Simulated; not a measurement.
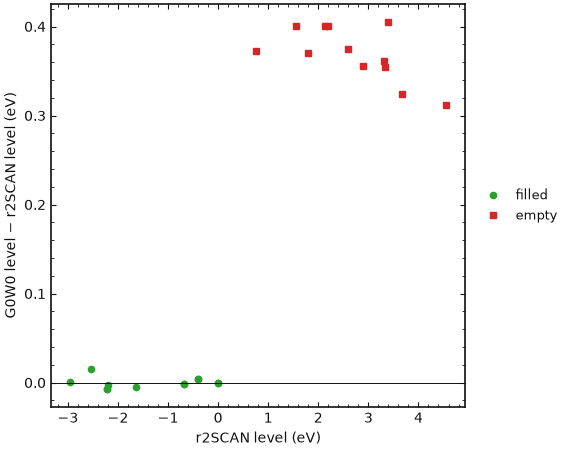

Change of each level from r2SCAN to G0W0 against its r2SCAN energy, both sets counted from their own valence top.

System: Li3Bi, space group Fm-3m (No. 225), 4 atoms in the primitive cell, relaxed with r2SCAN; cubic a = 6.701 Å. Starting point: r2SCAN, norm-conserving set, no spin polarisation, no spin-orbit coupling, 4×4×4 k mesh, 1034 eV cutoff, fixed occupations. Many-body step: G0W0 with empty bands 557, screening cutoff 220 eV and frequency treatment contour deformation.

Question: By how much does the gap open?

Answer: Over the k points that were corrected, the smallest gap goes from 0.76 eV in r2SCAN (Γ to X) to 1.13 eV in G0W0 (Γ to X), a change of +0.37 eV (+49 %).

Question: Is the correction a rigid shift of the empty levels?

Answer: Counted from the valence top, the lowest empty level moves by +0.40 eV at Γ, +0.40 eV at L and +0.37 eV at X; over the 6 points that were corrected the shifts run from +0.36 to +0.40 eV: a spread of 0.04 eV on a mean of 0.38 eV, so one scissor shift describes this level well.

Question: What are the quasiparticle weights at the band edges?

Answer: The quasiparticle weight (renormalisation factor) lies between 0.74 and 0.78 for the top filled and first empty levels.

| k point | r2SCAN direct gap (eV) | G0W0 direct gap (eV) |
| --- | --- | --- |
| Γ | 1.56 | 1.96 |
| L | 2.81 | 3.21 |
| X | 2.98 | 3.36 |

The potentials were made for another functional. Spin-orbit coupling is left out, which matters for Bi. The k mesh is thin for GW. The cell comes from a database of computed structures, and whether it is the stable form of this composition wasn't checked. Bands, cutoffs and mesh are finite, so these values aren't at the basis limit.

Run time: the run behind this (4 atoms in its input) took 14 s on one NVIDIA H100 GPU, with 2 threads of AMD EPYC 7R13 (Zen 3). The host was shared, so the time is rough. The program was a development build.
